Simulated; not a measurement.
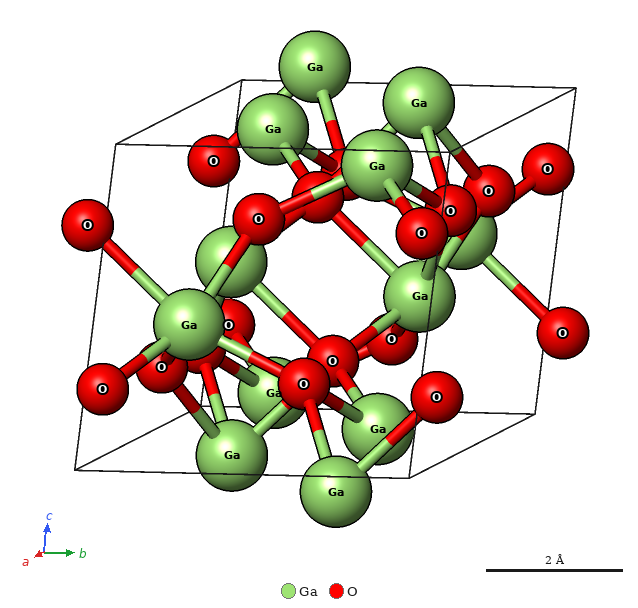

The crystal in a ball-and-stick representation, seen slightly off an axis. The edges of the conventional unit cell are marked.

Size of the cell: a = 8.76 Å, b = 5.06 Å, c = 5.36 Å, α = 90.00°, β = 122.13°, γ = 90.00°.

The composition is Ga2O3.

Q: Identify the Bravais lattice.

A: Base-centred monoclinic.

Q: Identify the space group.

A: C2/c (No. 15), with Ga on 8f, O on 4e and O on 8f.

Q: How do the bonded atoms link up through the crystal?

A: The bonds build a three-dimensional framework.

Its origin is a structure as deposited in the Crystallography Open Database. The cell was then strained or its atoms displaced on purpose. It went into a calculation with the program.

The PBE single point behind this (10 atoms in its input) took 21 s on 2 threads of Intel Xeon at 2.5 GHz (Skylake/Cascade Lake), with a peak memory of 0.59 GiB. The host was shared, and the program was a development build.
